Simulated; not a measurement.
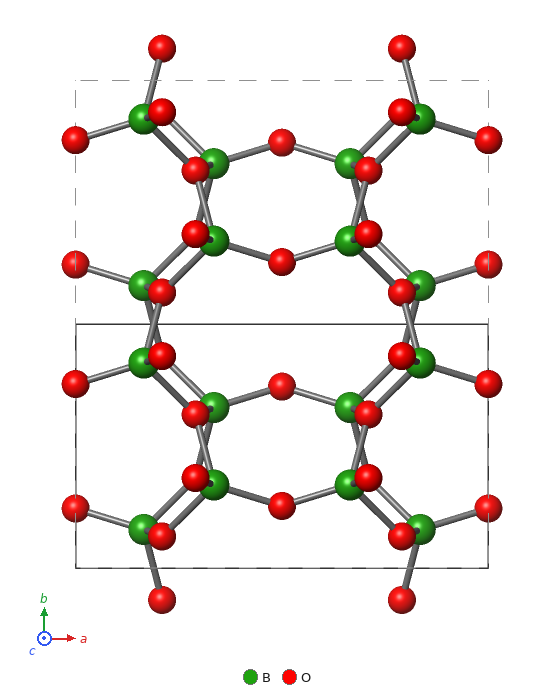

Ball-and-stick representation of a periodic structure, projected along the c axis. One conventional unit cell is drawn solid; the view covers 1×2×2 cells. Some atoms of the next cells are drawn as well.

Cell parameters: a = 7.83 Å, b = 4.62 Å, c = 4.13 Å, α = 90.00°, β = 90.00°, γ = 90.00°.

Sticks mark B–O up to 1.74 Å (cut-off distances).

The composition is B₂O₃.

Give the crystal system and centring.

Base-centred orthorhombic.

Which atoms are bonded to B?

Each B has four O in a distorted tetrahedral arrangement at about 1.4 to 1.5 Å.

How far does the bonding extend?

The bonds build a three-dimensional framework.

Provenance: a structure listed in the Materials Project. Earlier steps of the study may have refined or changed the cell and positions. A calculation with the program used it as input.

The PBEsol phonon run behind this took 2.5 min (wall time) on 4 threads of AMD EPYC (Zen 3), with a peak memory of 1.4 GiB. The host was shared, so the time is rough. The program was a development build.
